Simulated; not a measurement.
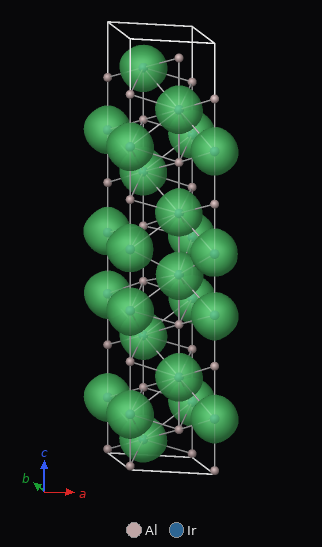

The picture shows: AlIr (interface cell). Isosurface of the valence electron density at 0.5 e/Å³ (green), seen slightly off an axis. Sticks mark near contacts.

Computed without spin polarisation.

All numbers below come from DFT PBE, scalar-relativistic, plane waves, PAW.

Core electrons are frozen (PAW), and the valence fields are smoothed inside the atomic spheres.

### How is the density connected at this value?

At this value the density breaks into separate islands; it holds about 70 % of the electrons treated as valence (semicore included). It bridges none of the near contacts. It is pinched off along the shortest Al–Ir (2.48 Å), Al–Al (2.76 Å), Ir–Ir (2.82 Å) and Al–Ir (2.54 Å) contacts. On the grid the lowest density along these lines, outside the cores, is 0.34 e/Å³ (Al–Ir, 2.48 Å), 0.17 e/Å³ (Al–Al, 2.76 Å), 0.36 e/Å³ (Ir–Ir, 2.82 Å) and 0.32 e/Å³ (Al–Ir, 2.54 Å).

### Does the calculation make it a metal, or give it a gap?

It has no gap at the Fermi level in this calculation.

Run time: the PBE cell relaxation behind this (24 atoms in its input) needed 3.4 min of wall time on 2 threads of Intel Xeon Platinum 8559C (Emerald Rapids), with a peak memory of 1.5 GiB. The host was shared with other jobs. The program was a development build.
